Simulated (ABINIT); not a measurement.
# Phonons q calculation of LaSb (part 2 of 2)

Continued. System: LaSb (2 atoms in the cell). Method: Kohn-Sham DFT of a periodic cell, PBEsol, JTH PAW PBE v2.0, no spin polarisation (ABINIT 10.8.3); cutoff 408.17 eV, 4×4×4 k-mesh, fermi-dirac of 0.05 eV. The structure derives from an entry of the Crystallography Open Database.

Geometry of the input (Å; fractional positions):
```
0.0000  3.2450  3.2450
3.2450  0.0000  3.2450
3.2450  3.2450  0.0000
La 0.0000  0.0000  0.0000
Sb 0.5000  0.5000  0.5000
```

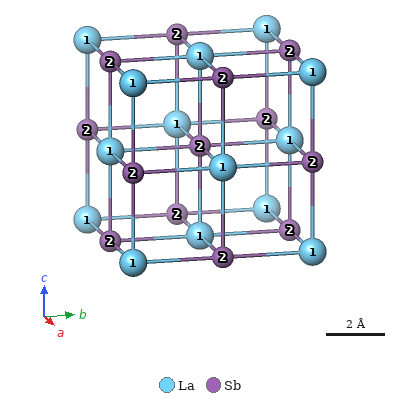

**Figure 1.** The input geometry (ball-and-stick view of the cell 4 times as large as that of the calculation, set on its symmetry axes, seen slightly off an axis; atoms are numbered from 1 in the order of the input). An atom can appear more than once, as a periodic image.

## Output, continued
```
--- !EnergyTerms
iteration_state     : {dtset: 1, }
comment             : Components of total free energy in Hartree
kinetic             :  1.39564519423720E+01
hartree             :  2.99725020737846E+01
xc                  : -1.27953405221169E+01
Ewald energy        : -7.93347582200196E+01
psp_core            :  5.02512461146568E+00
local_psp           : -8.86193157616891E+01
PAW spherical_terms :  1.70646657827866E+01
internal            : -1.14730670093417E+02
'-kT*entropy'       : -8.13862338344419E-06
total_energy        : -1.14730678232040E+02
total_energy_eV     : -3.12198079963541E+03
...

--- !EnergyTermsDC
iteration_state     : {dtset: 1, }
comment             : '"Double-counting" decomposition of free energy'
band_energy         : -1.27716092745464E+01
Ewald energy        : -7.93347582200196E+01
psp_core            :  5.02512461146568E+00
xc_dc               : -3.15872396482249E+01
PAW spherical_terms :  3.93781386747456E+00
internal            : -1.14730668663851E+02
'-kT*entropy'       : -8.13862338344419E-06
total_energy_dc     : -1.14730676802474E+02
total_energy_dc_eV  : -3.12198076073493E+03
...

--- !EnergyTermsWithPAWCore
iteration_state     : {dtset: 1, }
comment             : 'Components of total free energy, including PAW core contributions'
Total energy        : -1.49691117688257E+04
Total energy DC     : -1.49691117673961E+04
Total energy (eV)   : -4.07330282100776E+05
Total energy DC (eV): -4.07330282061875E+05
...

 Cartesian components of stress tensor (hartree/bohr^3)
  sigma(1 1)=  2.75023667E-05  sigma(3 2)=  0.00000000E+00
  sigma(2 2)=  2.75023667E-05  sigma(3 1)=  0.00000000E+00
  sigma(3 3)=  2.75023667E-05  sigma(2 1)=  0.00000000E+00

-Cartesian components of stress tensor (GPa)         [Pressure= -8.0915E-01 GPa]
- sigma(1 1)=  8.09147565E-01  sigma(3 2)=  0.00000000E+00
- sigma(2 2)=  8.09147565E-01  sigma(3 1)=  0.00000000E+00
- sigma(3 3)=  8.09147565E-01  sigma(2 1)=  0.00000000E+00

================================================================================
== DATASET  2 ==================================================================

--- !DatasetInfo
iteration_state: {dtset: 2, }
dimensions: {natom: 2, nkpt: 256, mband: 24, nsppol: 1, nspinor: 1, nspden: 1, mpw: 1292, }
cutoff_energies: {ecut:  15.0, pawecutdg:  30.0, }
electrons: {nelect:   2.60000000E+01, charge:   0.00000000E+00, occopt:   3.00000000E+00, tsmear:   1.83746611E-03, }
meta: {optdriver: 1, rfphon: 1, }
...

 mkfilename : getwfk/=0, take file _WFK from output of DATASET   1.

 Real(R)+Recip(G) space primitive vectors, cartesian coordinates (Bohr,Bohr^-1):
 R(1)=  0.0000000  6.1321613  6.1321613  G(1)= -0.0815373  0.0815373  0.0815373
 R(2)=  6.1321613  0.0000000  6.1321613  G(2)=  0.0815373 -0.0815373  0.0815373
 R(3)=  6.1321613  6.1321613  0.0000000  G(3)=  0.0815373  0.0815373 -0.0815373
 Unit cell volume ucvol=  4.6118025E+02 bohr^3
 Angles (23,13,12)=  6.00000000E+01  6.00000000E+01  6.00000000E+01 degrees
 setup1 : take into account q-point for computing boxcut.

 Coarse grid specifications (used for wave-functions):

 getcut: wavevector=  0.5000  0.2500  0.7500  ngfft=  32  32  32
         ecut(hartree)=     15.000   => boxcut(ratio)=   2.01752

 Fine grid specifications (used for densities):

 getcut: wavevector=  0.5000  0.2500  0.7500  ngfft=  48  48  48
         ecut(hartree)=     30.000   => boxcut(ratio)=   2.17482
--------------------------------------------------------------------------------

 ==>  initialize data related to q vector <==

 The list of irreducible perturbations for this q vector is:
    1)    idir= 1    ipert=   1
    2)    idir= 2    ipert=   1
    3)    idir= 1    ipert=   2
    4)    idir= 2    ipert=   2

================================================================================

 The perturbation idir=   3  ipert=   1 is
 symmetric of a previously calculated perturbation.
 So, its SCF calculation is not needed.

 The perturbation idir=   3  ipert=   2 is
 symmetric of a previously calculated perturbation.
 So, its SCF calculation is not needed.

--------------------------------------------------------------------------------
 Perturbation wavevector (in red.coord.)   0.500000  0.250000  0.750000
 Perturbation : displacement of atom   1   along direction   1
 The set of symmetries contains only one element for this perturbation.
 symkpt : not enough symmetry to change the number of k points.

--------------------------------------------------------------------------------

--------------------------------------------------------------------------------

 dfpt_looppert : total number of electrons, from k and k+q
  fully or partially occupied states are    2.600000E+01 and    2.600000E+01.
 Initialisation of the first-order wave-functions :
  ireadwf=   0

--- !BeginCycle
iteration_state: {dtset: 2, }
solver: {iscf: 7, nstep: 80, nline: 4, wfoptalg: 10, }
tolerances: {tolvrs: 1.00E-08, }
...

     iter   2DEtotal(Ha)        deltaE(Ha) residm    vres2
-ETOT  1   2143.5925229345      1.128E+03 8.586E+00 2.103E+07
 ETOT  2   149.27534164406     -1.994E+03 8.067E+00 1.643E+06
 ETOT  3   10.790327826741     -1.385E+02 1.916E+00 7.322E+04
 ETOT  4   4.0807027759976     -6.710E+00 4.123E-01 1.064E+03
 ETOT  5   3.9691755077005     -1.115E-01 1.192E-01 1.171E+02
 ETOT  6   3.9549074607399     -1.427E-02 1.238E-01 5.203E+01
 ETOT  7   3.9468971061681     -8.010E-03 3.475E-02 1.350E-01
 ETOT  8   3.9468612898502     -3.582E-05 3.400E-02 1.801E-02
 ETOT  9   3.9468560993161     -5.191E-06 1.032E-02 1.375E-03
 ETOT 10   3.9468559939979     -1.053E-07 1.016E-02 1.054E-04
 ETOT 11   3.9468559723833     -2.161E-08 3.138E-03 8.863E-06
 ETOT 12   3.9468559705406     -1.843E-09 3.076E-03 1.542E-07
 ETOT 13   3.9468559705061     -3.445E-11 9.634E-04 1.525E-08
 ETOT 14   3.9468559705072      1.023E-12 9.447E-04 9.227E-10

 At SCF step   14       vres2   =  9.23E-10 < tolvrs=  1.00E-08 =>converged.
================================================================================

 ----iterations are completed or convergence reached----

 Mean square residual over all n,k,spin=   61.345E-08; max=  94.471E-05

 2DEtotal=    0.3946855971E+01 Ha. Also 2DEtotal=    0.107399422271E+03 eV
    (2DErelax=   -1.0111888198E+03 Ha. 2DEnonrelax=    1.0151356757E+03 Ha)
    (  non-var. 2DEtotal :    3.9468363863E+00 Ha)

--------------------------------------------------------------------------------
 Perturbation wavevector (in red.coord.)   0.500000  0.250000  0.750000
 Perturbation : displacement of atom   1   along direction   2
 The set of symmetries contains only one element for this perturbation.
 symkpt : not enough symmetry to change the number of k points.

--------------------------------------------------------------------------------

--------------------------------------------------------------------------------

 dfpt_looppert : total number of electrons, from k and k+q
  fully or partially occupied states are    2.600000E+01 and    2.600000E+01.
 Initialisation of the first-order wave-functions :
  ireadwf=   0

--- !BeginCycle
iteration_state: {dtset: 2, }
solver: {iscf: 7, nstep: 80, nline: 4, wfoptalg: 10, }
tolerances: {tolvrs: 1.00E-08, }
...

     iter   2DEtotal(Ha)        deltaE(Ha) residm    vres2
-ETOT  1   1609.7220479517      6.240E+02 9.579E+00 1.538E+07
 ETOT  2   122.52264720077     -1.487E+03 7.616E+00 1.334E+06
 ETOT  3   10.499869900527     -1.120E+02 8.516E+00 7.098E+04
 ETOT  4   4.4913892590063     -6.008E+00 3.583E-01 7.830E+02
 ETOT  5   4.3797363727718     -1.117E-01 8.603E-01 1.063E+02
 ETOT  6   4.3681868401860     -1.155E-02 8.663E-02 6.086E+00
 ETOT  7   4.3675121976333     -6.746E-04 2.348E-01 2.284E+00
 ETOT  8   4.3672263144091     -2.859E-04 2.486E-02 8.180E-02
 ETOT  9   4.3672157226923     -1.059E-05 6.475E-02 1.021E-03
 ETOT 10   4.3672156730401     -4.965E-08 7.104E-03 6.459E-04
 ETOT 11   4.3672155705270     -1.025E-07 1.814E-02 5.575E-06
 ETOT 12   4.3672155700336     -4.934E-10 2.020E-03 1.014E-06
 ETOT 13   4.3672155699072     -1.264E-10 5.100E-03 5.599E-08
 ETOT 14   4.3672155698965     -1.069E-11 5.754E-04 4.304E-09

 At SCF step   14       vres2   =  4.30E-09 < tolvrs=  1.00E-08 =>converged.
================================================================================

 ----iterations are completed or convergence reached----

 Mean square residual over all n,k,spin=   38.159E-08; max=  57.535E-05

 2DEtotal=    0.4367215570E+01 Ha. Also 2DEtotal=    0.118837989692E+03 eV
    (2DErelax=   -9.8133147762E+02 Ha. 2DEnonrelax=    9.8569869319E+02 Ha)
    (  non-var. 2DEtotal :    4.3672094516E+00 Ha)

--------------------------------------------------------------------------------
 Perturbation wavevector (in red.coord.)   0.500000  0.250000  0.750000
 Perturbation : displacement of atom   2   along direction   1
 The set of symmetries contains only one element for this perturbation.
 symkpt : not enough symmetry to change the number of k points.

--------------------------------------------------------------------------------

--------------------------------------------------------------------------------

 dfpt_looppert : total number of electrons, from k and k+q
  fully or partially occupied states are    2.600000E+01 and    2.600000E+01.
 Initialisation of the first-order wave-functions :
  ireadwf=   0

--- !BeginCycle
iteration_state: {dtset: 2, }
solver: {iscf: 7, nstep: 80, nline: 4, wfoptalg: 10, }
tolerances: {tolvrs: 1.00E-08, }
...

     iter   2DEtotal(Ha)        deltaE(Ha) residm    vres2
-ETOT  1   5843.1115644907      7.687E+03 4.873E+01 5.737E+07
 ETOT  2   530.68378227660     -5.312E+03 1.006E+01 5.329E+06
 ETOT  3   10.855940354427     -5.198E+02 1.021E+01 6.687E+04
 ETOT  4   4.7190172684304     -6.137E+00 5.633E-01 1.192E+04
 ETOT  5   3.7552731788865     -9.637E-01 7.249E-02 2.935E+02
 ETOT  6   3.7251517773866     -3.012E-02 1.021E-01 5.723E+01
 ETOT  7   3.7192722620093     -5.880E-03 2.064E-02 9.566E-01
 ETOT  8   3.7191499898991     -1.223E-04 3.053E-02 1.498E-02
 ETOT  9   3.7191469994914     -2.990E-06 6.800E-03 1.337E-03
 ETOT 10   3.7191467718958     -2.276E-07 9.158E-03 5.149E-05
 ETOT 11   3.7191467668899     -5.007E-09 2.252E-03 6.047E-06
 ETOT 12   3.7191467661878     -7.021E-10 2.780E-03 2.633E-07
 ETOT 13   3.7191467661987      1.114E-11 7.501E-04 2.752E-08
 ETOT 14   3.7191467662042      6.139E-12 9.266E-04 1.937E-09

 At SCF step   14       vres2   =  1.94E-09 < tolvrs=  1.00E-08 =>converged.
================================================================================

 ----iterations are completed or convergence reached----

 Mean square residual over all n,k,spin=   71.137E-08; max=  92.664E-05

 2DEtotal=    0.3719146766E+01 Ha. Also 2DEtotal=    0.101203139161E+03 eV
    (2DErelax=    1.8480627324E+03 Ha. 2DEnonrelax=   -1.8443435856E+03 Ha)
    (  non-var. 2DEtotal :    3.7191180059E+00 Ha)

--------------------------------------------------------------------------------
 Perturbation wavevector (in red.coord.)   0.500000  0.250000  0.750000
 Perturbation : displacement of atom   2   along direction   2
 The set of symmetries contains only one element for this perturbation.
 symkpt : not enough symmetry to change the number of k points.

--------------------------------------------------------------------------------

--------------------------------------------------------------------------------

 dfpt_looppert : total number of electrons, from k and k+q
  fully or partially occupied states are    2.600000E+01 and    2.600000E+01.
 Initialisation of the first-order wave-functions :
  ireadwf=   0

--- !BeginCycle
iteration_state: {dtset: 2, }
solver: {iscf: 7, nstep: 80, nline: 4, wfoptalg: 10, }
tolerances: {tolvrs: 1.00E-08, }
...

     iter   2DEtotal(Ha)        deltaE(Ha) residm    vres2
-ETOT  1   5384.5672979820      7.222E+03 7.446E+01 5.138E+07
 ETOT  2   405.94018394087     -4.979E+03 3.616E+01 3.598E+06
 ETOT  3   14.025851810616     -3.919E+02 1.566E+01 1.055E+05
 ETOT  4   5.1879697349185     -8.838E+00 8.662E-01 1.166E+04
 ETOT  5   4.0984132650091     -1.090E+00 2.009E-01 5.505E+02
 ETOT  6   4.0511160746181     -4.730E-02 1.307E-01 1.648E+01
 ETOT  7   4.0494296451187     -1.686E-03 2.572E-02 2.526E+00
 ETOT  8   4.0491762662431     -2.534E-04 3.815E-02 7.600E-02
 ETOT  9   4.0491679740570     -8.292E-06 8.473E-03 8.142E-03
 ETOT 10   4.0491671769504     -7.971E-07 1.240E-02 8.300E-04
 ETOT 11   4.0491670953587     -8.159E-08 2.758E-03 2.496E-05
 ETOT 12   4.0491670920955     -3.262E-09 4.055E-03 1.255E-06
 ETOT 13   4.0491670919609     -1.355E-10 9.041E-04 8.489E-08
 ETOT 14   4.0491670917680     -1.924E-10 1.330E-03 1.677E-08
 ETOT 15   4.0491670917608     -6.821E-12 2.976E-04 6.811E-10

 At SCF step   15       vres2   =  6.81E-10 < tolvrs=  1.00E-08 =>converged.
================================================================================

 ----iterations are completed or convergence reached----

 Mean square residual over all n,k,spin=   21.980E-08; max=  29.758E-05

 2DEtotal=    0.4049167092E+01 Ha. Also 2DEtotal=    0.110183449708E+03 eV
    (2DErelax=    1.8417828750E+03 Ha. 2DEnonrelax=   -1.8377337079E+03 Ha)
    (  non-var. 2DEtotal :    4.0491460296E+00 Ha)

================================================================================

 ---- first-order wavefunction calculations are completed ----

 ==> Compute Derivative Database <==

  Dynamical matrix, in cartesian coordinates,
   if specified in the inputs, asr has been imposed
     j1       j2             matrix element
  dir pert dir pert     real part    imaginary part

   1    1   1    1         0.0636590000        -0.0000000000

   2    1   2    1         0.0524797766        -0.0000000630
   2    1   2    2        -0.0000000443         0.0299360545

   3    1   3    1         0.0524797766        -0.0000000630
   3    1   3    2         0.0000000443        -0.0299360545

   1    2   1    2         0.0582284697        -0.0000000000

   2    2   2    1        -0.0000000502        -0.0299360647
   2    2   2    2         0.0494518850        -0.0000000030

   3    2   3    1         0.0000000502         0.0299360647
   3    2   3    2         0.0494518850        -0.0000000030

  Phonon wavevector (reduced coordinates) :  0.50000  0.25000  0.75000
 Phonon energies in Hartree :
   2.975181E-04  2.975181E-04  5.014067E-04  5.122097E-04  5.844278E-04
   5.844278E-04
 Phonon frequencies in cm-1    :
   6.529767E+01  6.529767E+01  1.100461E+02  1.124170E+02  1.282671E+02
   1.282671E+02

== END DATASET(S) ==============================================================
================================================================================

 -outvars: echo values of variables after computation  --------
            acell      8.6721856468E+00  8.6721856468E+00  8.6721856468E+00 Bohr
           etotal1    -1.1473067680E+02
           etotal2     4.0491670918E+00
            fcart1    -0.0000000000E+00 -0.0000000000E+00 -0.0000000000E+00
                      -0.0000000000E+00 -0.0000000000E+00 -0.0000000000E+00
            fcart2     0.0000000000E+00  0.0000000000E+00  0.0000000000E+00
                       0.0000000000E+00  0.0000000000E+00  0.0000000000E+00
            rprim      0.0000000000E+00  7.0710678120E-01  7.0710678120E-01
                       7.0710678120E-01  0.0000000000E+00  7.0710678120E-01
                       7.0710678120E-01  7.0710678120E-01  0.0000000000E+00
           strten1     2.7502366721E-05  2.7502366721E-05  2.7502366721E-05
                       0.0000000000E+00  0.0000000000E+00  0.0000000000E+00
           strten2     0.0000000000E+00  0.0000000000E+00  0.0000000000E+00
                       0.0000000000E+00  0.0000000000E+00  0.0000000000E+00
           xangst      0.0000000000E+00  0.0000000000E+00  0.0000000000E+00
                       3.2450000001E+00  3.2450000001E+00  3.2450000001E+00
             xred      0.0000000000E+00  0.0000000000E+00  0.0000000000E+00
                       5.0000000000E-01  5.0000000000E-01  5.0000000000E-01
 Calculation completed.
```

## Results in brief

- outcome: converged
- space group (tolerance 0.01 Å): Fm-3m (225)
- electrons treated: 26
- free energy: −3121.9808 eV
- Fermi energy: 4.481 eV
- pressure: −0.81 GPa
- largest force (length of the vector): under 0.001 eV/Å
- wall time: 9.7 min (CPU time 39 min)
- peak memory: 1.5 GiB

## Remarks

Further notes kept with the run: chneut/=0 not allowed with q/=0 => chneut reset to 0 locally; asr/=0 not allowed with q/=0 => asr reset to 0 locally. Points of doubt noted for this run: cutoff too low for stress; k mesh coarse for metal response.
